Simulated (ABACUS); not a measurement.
Pt: geometry relaxation (part 3 of 3)

The same run, continued: Pt (Fm-3m, 1 atom in the cell); Kohn-Sham DFT of a periodic cell, BLYP, SG15 ONCV 1.2 PBE, no spin polarisation (ABACUS 3.10.1); cutoff 1360.57 eV, 11×11×11 k-mesh, fermi-dirac of 0.05 eV. The structure derives from an entry of the Crystallography Open Database.

Geometry of the input (Å; fractional positions):
```
0.0000  1.9609  1.9609
1.9609  0.0000  1.9609
1.9609  1.9609  0.0000
Pt 0.0000  0.0000  0.0000
```

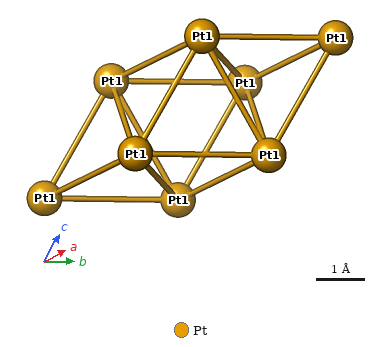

Figure 1. The geometry at step 3 of the log (ball-and-stick view of the cell of the calculation, seen at an oblique angle; atoms are numbered from 1 in the order of the input).

## The program's output, continued
```
 Lattice vectors: (Cartesian coordinate: in unit of a_0)
            +0.000000           +2.040650           +2.040650
            +2.040650           -0.000000           +2.040650
            +2.040650           +2.040650           +0.000000
 Reciprocal vectors: (Cartesian coordinate: in unit of 2 pi/a_0)
            -0.245020           +0.245020           +0.245020
            +0.245020           -0.245020           +0.245020
            +0.245020           +0.245020           -0.245020

 -------------------------------------------
 STEP OF RELAXATION : 4
 -------------------------------------------

[... set-up of the moved cell ...]

 LCAO ALGORITHM --------------- ION=   4  ELEC=   1--------------------------------

 Density error is 0.010606429259
----------------------------------------------------------
     Energy           Rydberg                 eV
----------------------------------------------------------
 E_KohnSham     -242.3274278537      -3297.0338004943
 E_Harris       -241.7399076170      -3289.0401775844
 E_Fermi        1.4787334203         20.1192003386
----------------------------------------------------------

[... 5 further cycles ...]
 LCAO ALGORITHM --------------- ION=   4  ELEC=   7--------------------------------

 Density error is 0.000000039653
----------------------------------------------------------
     Energy           Rydberg                 eV
----------------------------------------------------------
 E_KohnSham     -242.3285734528      -3297.0493871693
 E_KS(sigma->0) -242.3278100973      -3297.0390011852
 E_Harris       -242.3285754603      -3297.0494144830
 E_band         -12.7939631086       -174.0707982786
 E_one_elec     -70.6973091291       -961.8862374234
 E_Hartree      43.8753025820        596.9541165898
 E_xc           -22.8972202539       -311.5326638147
 E_Ewald        -192.6078199408      -2620.5638305529
 E_entropy(-TS) -0.0015267110        -0.0207719681
 E_descf        0.0000000000         0.0000000000
 E_exx          0.0000000000         0.0000000000
 E_Fermi        1.4918849273         20.2981357720
----------------------------------------------------------

 charge density convergence is achieved
 final etot is -3297.04938716930 eV
 EFERMI = 20.29813577204 eV

 STATE ENERGY(eV) AND OCCUPATIONS    NSPIN == 1
[... levels at 56 further k points ...]

 correction force for each atom along direction 1 is 0.000000
 correction force for each atom along direction 2 is -0.000000
 correction force for each atom along direction 3 is -0.000000
------------------------------------------------------------------------------------------
 TOTAL-FORCE (eV/Angstrom)
------------------------------------------------------------------------------------------
                       Pt1         0.0000000000         0.0000000000         0.0000000000
------------------------------------------------------------------------------------------

----------------------------------------------------------------
 TOTAL-STRESS (KBAR)
----------------------------------------------------------------
       -22.2623603410        -0.0000000000        -0.0000000000
         0.0000000000       -22.2623603410        -0.0000000000
        -0.0000000000        -0.0000000000       -22.2623603410
----------------------------------------------------------------
 TOTAL-PRESSURE: -22.262360 KBAR

 Largest gradient in force is 0.000000 eV/A.
 Threshold is 0.020000 eV/A.

 Largest gradient in stress is 22.262360 kbar.
 Threshold is 1.000000 kbar.

 Relaxation is not converged yet!
CARTESIAN COORDINATES ( UNIT =       1.889726124600 Bohr ).
    atom                   x                   y                   z     mag                  vx                  vy                  vz
tauc_Pt1            0.0000000000        0.0000000000        0.0000000000  0.0000        0.0000000000        0.0000000000        0.0000000000

                          Volume (Bohr^3) = 111.224484
                             Volume (A^3) = 16.481748

 Lattice vectors: (Cartesian coordinate: in unit of a_0)
            -0.000000           +2.019875           +2.019875
            +2.019875           -0.000000           +2.019875
            +2.019875           +2.019875           +0.000000
 Reciprocal vectors: (Cartesian coordinate: in unit of 2 pi/a_0)
            -0.247540           +0.247540           +0.247540
            +0.247540           -0.247540           +0.247540
            +0.247540           +0.247540           -0.247540

 -------------------------------------------
 STEP OF RELAXATION : 5
 -------------------------------------------

[... set-up of the moved cell ...]

 LCAO ALGORITHM --------------- ION=   5  ELEC=   1--------------------------------

 Density error is 0.000827395232
----------------------------------------------------------
     Energy           Rydberg                 eV
----------------------------------------------------------
 E_KohnSham     -242.3284108554      -3297.0471749184
 E_Harris       -242.3685025535      -3297.5926504555
 E_Fermi        1.5558595906         21.1685557195
----------------------------------------------------------

[... 4 further cycles ...]
 LCAO ALGORITHM --------------- ION=   5  ELEC=   6--------------------------------

 Density error is 0.000000014012
----------------------------------------------------------
     Energy           Rydberg                 eV
----------------------------------------------------------
 E_KohnSham     -242.3284162746      -3297.0472486508
 E_KS(sigma->0) -242.3276890983      -3297.0373549096
 E_Harris       -242.3284155204      -3297.0472383887
 E_band         -11.8283583200       -160.9330711374
 E_one_elec     -67.6862537983       -920.9187279313
 E_Hartree      42.8698112499        583.2737051832
 E_xc           -22.9217271727       -311.8660975504
 E_Ewald        -194.5887922009      -2647.5163408699
 E_entropy(-TS) -0.0014543526        -0.0197874823
 E_descf        0.0000000000         0.0000000000
 E_exx          0.0000000000         0.0000000000
 E_Fermi        1.5548493612         21.1548108445
----------------------------------------------------------

 charge density convergence is achieved
 final etot is -3297.04724865076 eV
 EFERMI = 21.15481084445 eV

 STATE ENERGY(eV) AND OCCUPATIONS    NSPIN == 1
[... levels at 56 further k points ...]

 correction force for each atom along direction 1 is 0.000000
 correction force for each atom along direction 2 is 0.000000
 correction force for each atom along direction 3 is 0.000000
------------------------------------------------------------------------------------------
 TOTAL-FORCE (eV/Angstrom)
------------------------------------------------------------------------------------------
                       Pt1         0.0000000000         0.0000000000         0.0000000000
------------------------------------------------------------------------------------------

----------------------------------------------------------------
 TOTAL-STRESS (KBAR)
----------------------------------------------------------------
        37.6484675117         0.0000000000        -0.0000000000
         0.0000000000        37.6484675117        -0.0000000000
         0.0000000000         0.0000000000        37.6484675117
----------------------------------------------------------------
 TOTAL-PRESSURE: 37.648468 KBAR

 Largest gradient in force is 0.000000 eV/A.
 Threshold is 0.020000 eV/A.

 Largest gradient in stress is 37.648468 kbar.
 Threshold is 1.000000 kbar.

 Relaxation is not converged yet!
CARTESIAN COORDINATES ( UNIT =       1.889726124600 Bohr ).
    atom                   x                   y                   z     mag                  vx                  vy                  vz
tauc_Pt1            0.0000000000        0.0000000000        0.0000000000  0.0000        0.0000000000        0.0000000000        0.0000000000

                          Volume (Bohr^3) = 113.325823
                             Volume (A^3) = 16.793134

 Lattice vectors: (Cartesian coordinate: in unit of a_0)
            -0.000000           +2.032517           +2.032517
            +2.032517           -0.000000           +2.032517
            +2.032517           +2.032517           +0.000000
 Reciprocal vectors: (Cartesian coordinate: in unit of 2 pi/a_0)
            -0.246000           +0.246000           +0.246000
            +0.246000           -0.246000           +0.246000
            +0.246000           +0.246000           -0.246000

 -------------------------------------------
 STEP OF RELAXATION : 6
 -------------------------------------------

[... set-up of the moved cell ...]

 LCAO ALGORITHM --------------- ION=   6  ELEC=   1--------------------------------

 Density error is 0.001327189460
----------------------------------------------------------
     Energy           Rydberg                 eV
----------------------------------------------------------
 E_KohnSham     -242.3286578786      -3297.0505358418
 E_Harris       -242.2641097757      -3296.1723138466
 E_Fermi        1.5146058037         20.6072691543
----------------------------------------------------------

[... 4 further cycles ...]
 LCAO ALGORITHM --------------- ION=   6  ELEC=   6--------------------------------

 Density error is 0.000000078888
----------------------------------------------------------
     Energy           Rydberg                 eV
----------------------------------------------------------
 E_KohnSham     -242.3286720066      -3297.0507280634
 E_KS(sigma->0) -242.3279235028      -3297.0405441461
 E_Harris       -242.3286678489      -3297.0506714949
 E_band         -12.4209730167       -168.9960077312
 E_one_elec     -69.5235806044       -945.9168415827
 E_Hartree      43.4814819712        591.5959122931
 E_xc           -22.9065137516       -311.6591083375
 E_Ewald        -193.3785626141      -2631.0503226017
 E_entropy(-TS) -0.0014970077        -0.0203678346
 E_descf        0.0000000000         0.0000000000
 E_exx          0.0000000000         0.0000000000
 E_Fermi        1.5161939404         20.6288768621
----------------------------------------------------------

 charge density convergence is achieved
 final etot is -3297.05072806338 eV
 EFERMI = 20.62887686210 eV

 STATE ENERGY(eV) AND OCCUPATIONS    NSPIN == 1
 1/56 kpoint (Cartesian) = 0.00000 0.00000 0.00000 (438 pws)
       1     -77.497749       0.001503
       2     -31.619196       0.001503
       3     -31.619196       0.001503
       4     -31.619196       0.001503
       5      11.767924       0.001503
       6      17.499529       0.001503
       7      17.499529       0.001503
       8      17.499529       0.001503
       9      19.279445       0.001503
      10      19.279445       0.001503
      11      36.096643       0.000000
      12      40.374130       0.000000
      13      40.374130       0.000000

 2/56 kpoint (Cartesian) = 0.02236 0.02236 0.02236 (437 pws)
       1     -77.496232       0.012021
       2     -31.644245       0.012021
       3     -31.622901       0.012021
       4     -31.622901       0.012021
       5      12.065805       0.012021
       6      17.389281       0.012021
       7      17.606950       0.012021
       8      17.606950       0.012021
       9      19.226753       0.012021
      10      19.226753       0.012021
      11      36.508668       0.000000
      12      39.046389       0.000000
      13      40.810069       0.000000

 3/56 kpoint (Cartesian) = 0.04473 0.04473 0.04473 (436 pws)
       1     -77.492162       0.012021
       2     -31.711077       0.012021
       3     -31.632829       0.012021
       4     -31.632829       0.012021
       5      12.881974       0.012021
       6      17.197040       0.012021
       7      17.802838       0.012021
       8      17.802838       0.012021
       9      19.217221       0.012021
      10      19.217221       0.012021
      11      36.043443       0.000000
      12      37.524099       0.000000
      13      41.936420       0.000000

 4/56 kpoint (Cartesian) = 0.06709 0.06709 0.06709 (436 pws)
       1     -77.486835       0.012021
       2     -31.797828       0.012021
       3     -31.645808       0.012021
       4     -31.645808       0.012021
       5      13.868665       0.012021
       6      17.383525       0.012021
       7      17.788087       0.012021
       8      17.788087       0.012021
       9      19.569707       0.012021
      10      19.569707       0.012021
      11      32.729474       0.000000
      12      37.378250       0.000000
      13      42.208508       0.000000

 5/56 kpoint (Cartesian) = 0.08945 0.08945 0.08945 (436 pws)
       1     -77.481951       0.012021
       2     -31.876770       0.012021
       3     -31.657708       0.012021
       4     -31.657708       0.012021
       5      14.387229       0.012021
       6      17.606096       0.012021
       7      17.606096       0.012021
       8      18.610452       0.012021
       9      20.171592       0.012020
      10      20.171592       0.012020
      11      29.213804       0.000000
      12      36.524104       0.000000
      13      40.386751       0.000000

 6/56 kpoint (Cartesian) = 0.11182 0.11182 0.11182 (441 pws)
       1     -77.479039       0.012021
       2     -31.923328       0.012021
       3     -31.664769       0.012021
       4     -31.664769       0.012021
       5      14.467946       0.012021
       6      17.470370       0.012021
       7      17.470370       0.012021
       8      20.462319       0.011606
       9      20.618039       0.006659
      10      20.618039       0.006659
      11      26.299173       0.000000
      12      35.996062       0.000000
      13      39.133685       0.000000

[... levels at 50 further k points ...]

 correction force for each atom along direction 1 is -0.000000
 correction force for each atom along direction 2 is 0.000000
 correction force for each atom along direction 3 is 0.000000
------------------------------------------------------------------------------------------
 TOTAL-FORCE (eV/Angstrom)
------------------------------------------------------------------------------------------
                       Pt1         0.0000000000         0.0000000000         0.0000000000
------------------------------------------------------------------------------------------

----------------------------------------------------------------
 TOTAL-STRESS (KBAR)
----------------------------------------------------------------
        -0.1501084146        -0.0000000000         0.0000000000
         0.0000000000        -0.1501084146         0.0000000000
         0.0000000000         0.0000000000        -0.1501084146
----------------------------------------------------------------
 TOTAL-PRESSURE: -0.150108 KBAR

 Largest gradient in force is 0.000000 eV/A.
 Threshold is 0.020000 eV/A.

 Largest gradient in stress is 0.150108 kbar.
 Threshold is 1.000000 kbar.

 Relaxation is converged!

 --------------------------------------------
 !FINAL_ETOT_IS -3297.0507280633801201 eV
 --------------------------------------------
```

## File mulliken.txt
```
 5
CALCULATE THE MULLIkEN ANALYSIS FOR EACH ATOM
 Total charge:	18
Decomposed Mulliken populations
0                             Zeta of Pt              Spin 1
s                                      0              1.9921
s                                      1              0.8112
s                                      2             -0.0343
SUM OVER M+Zeta                                       2.7691

pz                                     0              2.0009
px                                     0              2.0002
py                                     0              2.0010
SUM OVER M                                            6.0022
pz                                     1              0.2635
px                                     1              0.1395
py                                     1              0.1361
SUM OVER M                                            0.5392
SUM OVER M+Zeta                                       6.5414

dz^2                                   0              1.8412
dxz                                    0              1.5816
dyz                                    0              1.5601
dx^2-y^2                               0              1.7882
dxy                                    0              1.7840
SUM OVER M                                            8.5551
dz^2                                   1              0.0166
dxz                                    1              0.0031
dyz                                    1              0.0100
dx^2-y^2                               1              0.0019
dxy                                    1              0.0116
SUM OVER M                                            0.0431
SUM OVER M+Zeta                                       8.5982

fz^3                                   0              0.0175
fxz^2                                  0              0.0121
fyz^2                                  0              0.0132
fzx^2-zy^2                             0              0.0077
fxyz                                   0              0.0122
fx^3-3*xy^2                            0              0.0134
f3yx^2-y^3                             0              0.0152
SUM OVER M                                            0.0914
SUM OVER M+Zeta                                       0.0914

SUM OVER M+Zeta+L                                    18.0000

Total Charge on atom:                 Pt             18.0000
```

## Trajectory as extended XYZ (Å, eV, eV/Å), 6 frames, from step=0 to step=5
```
1
Lattice="0.0000 1.9609 1.9609 1.9609 0.0000 1.9609 1.9609 1.9609 0.0000" Properties=species:S:1:pos:R:3:forces:R:3 step=0 energy=-3296.91855 pressure_GPa=27.80
Pt    0.0000    0.0000    0.0000    0.0000   0.0000   0.0000
1
Lattice="0.0000 2.2174 2.2174 2.2174 -0.0000 2.2174 2.2174 2.2174 0.0000" Properties=species:S:1:pos:R:3:forces:R:3 step=1 energy=-3296.55378 pressure_GPa=-23.76
Pt    0.0000    0.0000    0.0000    0.0000   0.0000   0.0000
1
Lattice="0.0000 2.0406 2.0406 2.0406 -0.0000 2.0406 2.0406 2.0406 0.0000" Properties=species:S:1:pos:R:3:forces:R:3 step=2 energy=-3297.04939 pressure_GPa=-2.23
Pt    0.0000    0.0000    0.0000    0.0000   0.0000   0.0000
1
Lattice="0.0000 2.0406 2.0406 2.0406 -0.0000 2.0406 2.0406 2.0406 0.0000" Properties=species:S:1:pos:R:3:forces:R:3 step=3 energy=-3297.04939 pressure_GPa=-2.23
Pt    0.0000    0.0000    0.0000    0.0000   0.0000   0.0000
1
Lattice="-0.0000 2.0199 2.0199 2.0199 -0.0000 2.0199 2.0199 2.0199 0.0000" Properties=species:S:1:pos:R:3:forces:R:3 step=4 energy=-3297.04725 pressure_GPa=3.76
Pt    0.0000    0.0000    0.0000    0.0000   0.0000   0.0000
1
Lattice="-0.0000 2.0325 2.0325 2.0325 -0.0000 2.0325 2.0325 2.0325 0.0000" Properties=species:S:1:pos:R:3:forces:R:3 step=5 energy=-3297.05073 pressure_GPa=-0.02
Pt    0.0000    0.0000    0.0000    0.0000   0.0000   0.0000
```

Command: `OMP_NUM_THREADS=1 mpirun -np 4 abacus > log`.
